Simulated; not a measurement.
## Run report: HfO2, single-point calculation (part 2 of 2)

Continued. System: HfO2 (24 atoms in the cell). Method: DFT, PBE, plane waves, PAW, no spin polarisation; cutoff 420 eV, 2×2×2 k-mesh, Gaussian smearing of 0.01 eV. The structure derives from a Materials Project entry.

Geometry of the input (Å; fractional positions):
```
-7.2086  0.0000  0.0000
0.0000  7.2086  0.0000
3.6043  -3.6043  -5.2640
Hf 0.0000  0.0000  0.5000
Hf 0.0000  0.5000  0.5000
Hf 0.5000  0.0000  0.5000
Hf 0.5000  0.5000  0.5000
Hf 1.0000  0.5000  1.0000
Hf 1.0000  0.0000  1.0000
Hf 0.5000  0.5000  1.0000
Hf 0.5000  0.0000  1.0000
O  0.6534  0.9034  0.3067
O  0.6534  0.4034  0.3067
O  0.1534  0.9034  0.3067
O  0.1534  0.4034  0.3067
O  0.8466  0.0966  0.1933
O  0.8466  0.5966  0.1933
O  0.3466  0.0966  0.1933
O  0.3466  0.5966  0.1933
O  0.0966  0.8466  0.6933
O  0.0966  0.3466  0.6933
O  0.5966  0.8466  0.6933
O  0.5966  0.3466  0.6933
O  0.4034  0.1534  0.8067
O  0.4034  0.6534  0.8067
O  0.9034  0.1534  0.8067
O  0.9034  0.6534  0.8067
```

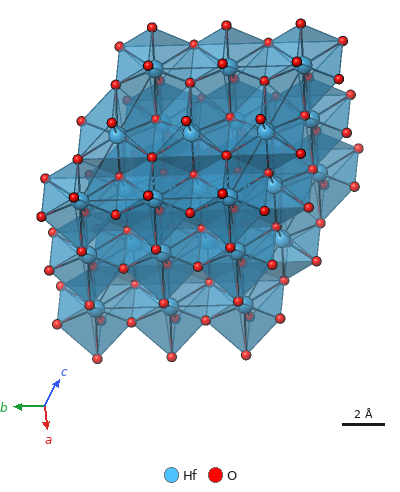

The structure as given in the input (polyhedral view of the cell of the calculation, seen at an oblique angle; polyhedra are completed across the faces of the cell).

## Output, continued
```
  k-point 1: bands = ["-45.9680", "-45.9680", "-45.9634", "-45.9634", "-45.9634", "-45.9634", "-45.9588", "-45.9588", "-14.8603", "-14.8603", "-14.8603", "-14.8603", "-14.8431", "-14.8431", "-14.8431", "-14.8431", "-14.7934", "-14.7934", "-14.7393", "-14.7393", "-14.7393", "-14.7393", "-14.6918", "-14.6918", "-14.5923", "-14.5923", "-14.5876", "-14.5876", "-14.5780", "-14.5780", "-14.5780", "-14.5780", "-2.7131", "-2.7131", "-2.2615", "-2.2615", "-2.2615", "-2.2615", "-1.6822", "-1.6822",
      "-1.6822", "-1.6822", "-1.6340", "-1.6340", "-1.6189", "-1.6189", "-1.6189", "-1.6189", "4.1331", "4.1331", "4.1363", "4.1363", "4.1363", "4.1363", "4.1393", "4.1393", "4.1429", "4.1429", "4.1487", "4.1487", "4.1487", "4.1487", "4.1510", "4.1510", "4.1510", "4.1510", "4.1520", "4.1520", "4.1520", "4.1520", "4.1523", "4.1523", "4.1561", "4.1561", "4.1590", "4.1590", "4.1693", "4.1693", "4.1693", "4.1693",
      "4.1773", "4.1773", "4.1780", "4.1780", "4.1780", "4.1780", "4.1793", "4.1793", "4.1893", "4.1893", "4.1962", "4.1962", "4.1962", "4.1962", "4.2048", "4.2048", "4.2048", "4.2048", "4.2126", "4.2126", "4.2126", "4.2126", "4.2457", "4.2457", "10.0253", "10.0253", "10.0698", "10.0698", "10.0851", "10.0851", "10.0851", "10.0851", "10.4720", "10.4720", "10.8312", "10.8312", "11.1487", "11.1487", "11.2650", "11.2650",
      "11.2650", "11.2650", "11.4269", "11.4269", "11.4269", "11.4269", "11.7252", "11.7252", "12.2852", "12.2852", "12.2852", "12.2852", "12.5320", "12.5320", "12.5320", "12.5320", "12.9031", "12.9031", "12.9993", "12.9993", "12.9993", "12.9993", "13.6417", "13.6417", "14.1970", "14.1970", "14.1970", "14.1970", "14.2829", "14.2829", "14.3568", "14.3568", "19.4036", "19.4036", "19.4036", "19.4036", "19.6471", "19.6471", "19.9588", "19.9588",
      "20.1748", "20.1748", "20.3709", "20.3709", "20.3709", "20.3709", "20.5964", "20.5964", "21.4450", "21.4450"]
  k-point 2: bands = ["-45.9690", "-45.9690", "-45.9624", "-45.9624", "-45.9611", "-45.9611", "-45.9611", "-45.9611", "-14.8990", "-14.8990", "-14.8990", "-14.8990", "-14.8955", "-14.8955", "-14.7581", "-14.7581", "-14.7245", "-14.7245", "-14.7245", "-14.7245", "-14.7190", "-14.7190", "-14.6542", "-14.6542", "-14.6542", "-14.6542", "-14.6094", "-14.6094", "-14.6071", "-14.6071", "-14.5607", "-14.5607", "-2.8910", "-2.8910", "-2.0937", "-2.0937", "-1.9919", "-1.9919", "-1.9919", "-1.9919",
      "-1.7476", "-1.7476", "-1.6387", "-1.6387", "-1.6387", "-1.6387", "-1.4621", "-1.4621", "4.1325", "4.1325", "4.1359", "4.1359", "4.1359", "4.1359", "4.1415", "4.1415", "4.1422", "4.1422", "4.1422", "4.1422", "4.1435", "4.1435", "4.1494", "4.1494", "4.1533", "4.1533", "4.1533", "4.1533", "4.1559", "4.1559", "4.1647", "4.1647", "4.1647", "4.1647", "4.1680", "4.1680", "4.1722", "4.1722", "4.1728", "4.1728",
      "4.1728", "4.1728", "4.1757", "4.1757", "4.1778", "4.1778", "4.1815", "4.1815", "4.1898", "4.1898", "4.1900", "4.1900", "4.1900", "4.1900", "4.1951", "4.1951", "4.2003", "4.2003", "4.2103", "4.2103", "4.2103", "4.2103", "4.2659", "4.2659", "9.7700", "9.7700", "9.9358", "9.9358", "9.9358", "9.9358", "10.2466", "10.2466", "10.4770", "10.4770", "10.9443", "10.9443", "10.9443", "10.9443", "11.1080", "11.1080",
      "11.1933", "11.1933", "11.1933", "11.1933", "11.3456", "11.3456", "11.6079", "11.6079", "12.5680", "12.5680", "13.0102", "13.0102", "13.0102", "13.0102", "13.0267", "13.0267", "13.1108", "13.1108", "13.4353", "13.4353", "13.4353", "13.4353", "13.4763", "13.4763", "13.5064", "13.5064", "13.8367", "13.8367", "13.8367", "13.8367", "14.0492", "14.0492", "19.5152", "19.5152", "19.7157", "19.7157", "19.8804", "19.8804", "19.8804", "19.8804",
      "20.0685", "20.0685", "20.1570", "20.1570", "20.1570", "20.1570", "20.2324", "20.2324", "21.5611", "21.5611"]
  k-point 3: bands = ["-45.9667", "-45.9667", "-45.9634", "-45.9634", "-45.9634", "-45.9634", "-45.9601", "-45.9601", "-14.8399", "-14.8399", "-14.8380", "-14.8380", "-14.8380", "-14.8380", "-14.8097", "-14.8097", "-14.7652", "-14.7652", "-14.7194", "-14.7194", "-14.7194", "-14.7194", "-14.6781", "-14.6781", "-14.6434", "-14.6434", "-14.6218", "-14.6218", "-14.6218", "-14.6218", "-14.6205", "-14.6205", "-2.5906", "-2.5906", "-2.2243", "-2.2243", "-2.2243", "-2.2243", "-1.7892", "-1.7892",
      "-1.7664", "-1.7664", "-1.6522", "-1.6522", "-1.6522", "-1.6522", "-1.5567", "-1.5567", "4.1292", "4.1292", "4.1361", "4.1361", "4.1361", "4.1361", "4.1374", "4.1374", "4.1435", "4.1435", "4.1435", "4.1435", "4.1500", "4.1500", "4.1520", "4.1520", "4.1585", "4.1585", "4.1593", "4.1593", "4.1593", "4.1593", "4.1624", "4.1624", "4.1665", "4.1665", "4.1675", "4.1675", "4.1716", "4.1716", "4.1716", "4.1716",
      "4.1743", "4.1743", "4.1752", "4.1752", "4.1786", "4.1786", "4.1786", "4.1786", "4.1884", "4.1884", "4.1896", "4.1896", "4.1896", "4.1896", "4.1906", "4.1906", "4.2031", "4.2031", "4.2149", "4.2149", "4.2149", "4.2149", "4.2411", "4.2411", "9.7503", "9.7503", "10.2106", "10.2106", "10.2898", "10.2898", "10.2898", "10.2898", "10.3758", "10.3758", "10.6209", "10.6209", "10.7344", "10.7344", "10.7344", "10.7344",
      "10.9291", "10.9291", "11.8737", "11.8737", "11.8737", "11.8737", "12.1669", "12.1669", "12.1669", "12.1669", "12.3569", "12.3569", "12.3586", "12.3586", "12.4091", "12.4091", "13.1472", "13.1472", "13.1472", "13.1472", "13.3920", "13.3920", "13.8230", "13.8230", "13.8230", "13.8230", "13.9587", "13.9587", "14.1602", "14.1602", "14.3143", "14.3143", "19.7740", "19.7740", "19.7740", "19.7740", "19.8940", "19.8940", "19.9116", "19.9116",
      "20.0833", "20.0833", "20.1094", "20.1094", "20.2897", "20.2897", "20.2897", "20.2897", "21.7774", "21.7774"]
```

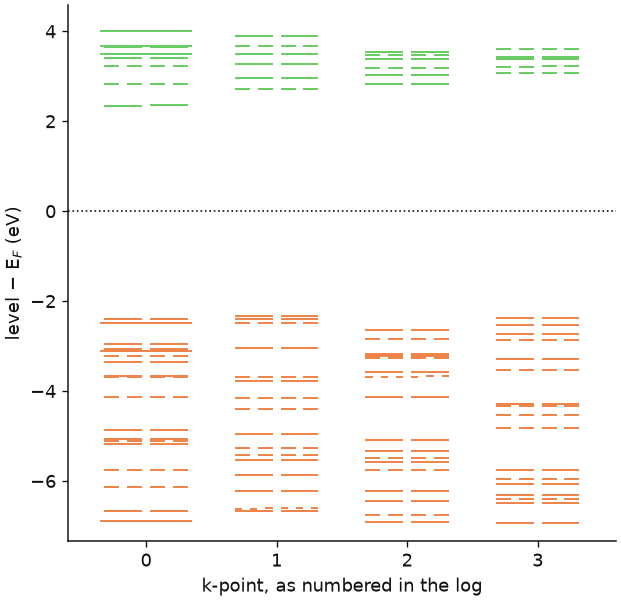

Kohn–Sham levels near the Fermi level (dotted) at the few k-points that the log prints; levels within 0.02 eV of each other stand side by side. Among these points the highest filled and lowest empty levels are 4.67 eV apart, which is the gap on the mesh.

## Results in brief

| quantity | value |
| --- | --- |
| outcome | converged |
| space group (tolerance 0.01 Å) | P4₂/nmc (137) |
| electrons treated | 304 |
| free energy | −134892.1609 eV |
| Fermi energy | 16.692 eV |
| gap on the k-point mesh | 4.67 eV |
| pressure | 0.01 GPa |
| largest force (length of the vector) | 0.001 eV/Å |
| hardware | 4 threads of Intel Xeon @ 2.50GHz (Skylake/Cascade Lake), 32 GiB of memory available, shared host |
| wall time | 9.7 s (CPU time 36 s) |
| peak memory | 1.3 GiB |

## Remarks

Settings noted for this run: scf.eigensolver.kind set to davidson; basis.precision set to f64; scf.mixing.algorithm set to anderson; scf.mixing.beta set to 0.2; scf.mixing.ndim set to 16. Spin–orbit coupling is left out, which matters for Hf.
